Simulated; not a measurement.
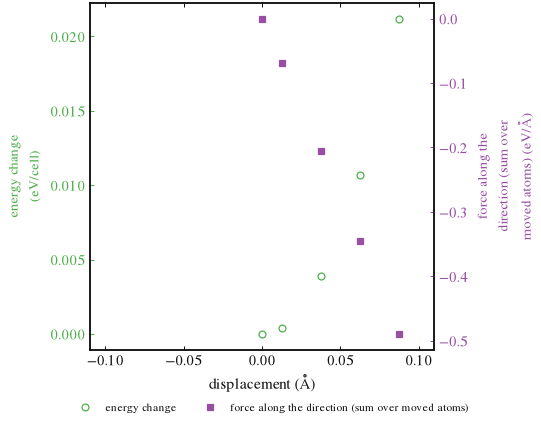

The picture above shows the energy change and force along the direction (sum over moved atoms) against displacement for HgPd, space group P4/mmm (No. 123).

The given structure:
```yaml
crystal:
  lattice:
    - [3.02995, 0.00000, 0.00000]
    - [0.00000, 3.02995, 0.00000]
    - [0.00000, 0.00000, 3.69200]
  atoms:
    - { symbol: Hg, position: [0.00000, 0.00000, 0.00000] }
    - { symbol: Pd, position: [0.50000, 0.50000, 0.50000] }
```

Calculation: all atoms of one element of a crystal moved along a line, all else fixed, by plane-wave density functional theory with PAW datasets, free energies less that of the undisturbed cell; scalar-relativistic. Level: PBEsol, no spin polarisation.

- wave cutoff: 420 eV
- k mesh: 16×16×14
- occupations: Gaussian
- smearing width: 0.15 eV
- k shift: (0, 0, 0) (mesh steps)
- start: as given
- moved element: Hg
- direction: (−0.5357, −0.5357, −0.6527) (Cartesian unit vector)

The points at displacement −0.075, −0.025, 0.05 and 0.1 follow from computed ones by symmetry.

The points at displacement −0.1000 Å, −0.0750 Å, −0.0500 Å, −0.0250 Å, 0.0250 Å, 0.0500 Å, 0.0750 Å and 0.1000 Å are left out of the plot. What values does the calculation give there?

```
displacement (Å)  energy change (eV/cell)  force along the direction (sum over moved atoms) (eV/Å)
         -0.1000                   0.0277                                                     0.56
         -0.0750                   0.0155                                                     0.42
         -0.0500                   0.0069                                                     0.28
         -0.0250                   0.0017                                                     0.14
          0.0250                   0.0017                                                    -0.14
          0.0500                   0.0069                                                    -0.28
          0.0750                   0.0155                                                    -0.42
          0.1000                   0.0277                                                    -0.56
```

Limits of the calculation: reference crystal is not relaxed.

Cost: 9 of the runs behind this (PBEsol single point; inputs of 2 atoms) took 14 to 86 s of wall time each (median 62 s), on one thread of Arm Neoverse V1. Launch command: `dft run input.yaml --threads 1 --pin off --max-ram 2560MiB --backend cpu --events-out ev --progress --plain --runs-dir out`. The hosts were shared with other jobs. The program was a development build.
